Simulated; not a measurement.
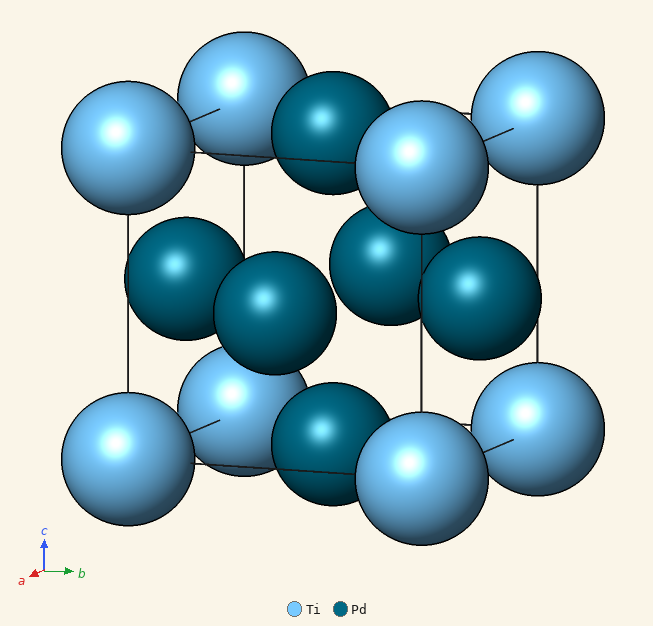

Spheres-only drawing of the structure, looking slightly off an axis. The edges of the simulation cell are marked.

The program read this input:
```yaml
crystal:
  lattice:
    - [3.8928997082, 0.0, 0.0]
    - [0.0, 3.8928997082, 0.0]
    - [0.0, 0.0, 3.8928997082]
  atoms:
    - { symbol: Ti, position: [0.0, 0.0, 0.0] }
    - { symbol: Pd, position: [0.0, 0.5, 0.5] }
    - { symbol: Pd, position: [0.5, 0.0, 0.5] }
    - { symbol: Pd, position: [0.5, 0.5, 0.0] }
basis:
  ecutwfc: 500
kpoints:
  mp_grid: { grid: [12, 12, 12] }
  band_path:
    path:
      - [[0.0, 0.0, 0.0], [0.0, 0.5, 0.0], [0.5, 0.5, 0.0], [0.0, 0.0, 0.0], [0.5, 0.5, 0.5], [0.0, 0.5, 0.0]]
      - [[0.5, 0.5, 0.5], [0.5, 0.5, 0.0]]
    npoints: 14
hamiltonian:
  xc: r2scan
scf:
  occupations: { method: gaussian, width: 0.1 }
  n_extra_bands: 10
output:
  forces: true
  stress: true
  eigenvalues: true
  populations: true
  dos: { projected: true, de: 0.02, nscf_kmesh: { grid: [18, 18, 18] } }
  bader: true
  write_density: true
  write_potential: true
  elf: true
  volumetric_format: npy
```
Run as:
```sh
dft run input.yaml --threads 1 --pin off --max-ram 2560MiB --backend cpu --events-out ev --progress --plain --runs-dir out
```

Computational set-up: DFT r2SCAN, scalar-relativistic, plane waves, PAW, an energy cutoff of 500 eV, a 12×12×12 k-point grid, Gaussian smearing of 0.1 eV, no spin polarisation.

> Predict the Bader charges.

Ti +1.58 e; Pd -0.53 e.

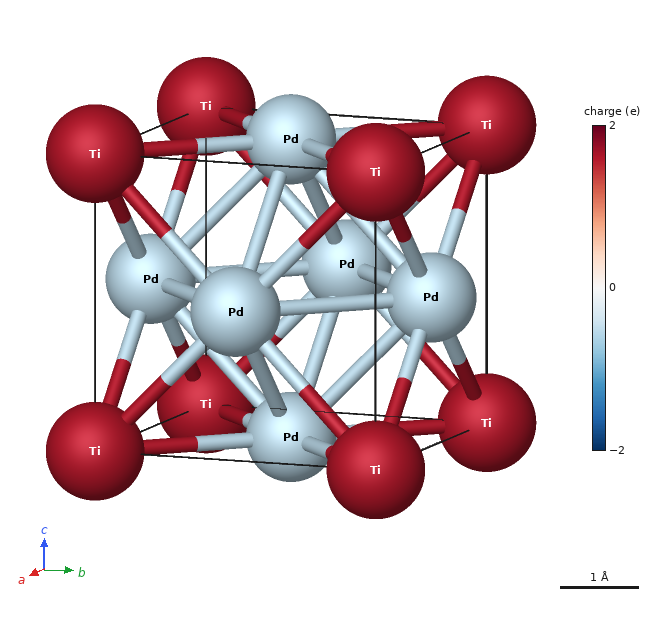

The atoms coloured by those charges.

Its origin is a structure as deposited in the Crystallography Open Database. Earlier steps of the study may have refined or changed the cell and positions. A calculation with the program used it as input.

The r2SCAN single point behind this (4 atoms in its input) needed 97 s on one thread of Intel Xeon Platinum 8259CL (Skylake/Cascade Lake). The host was shared, so the time is rough. The program was a development build.
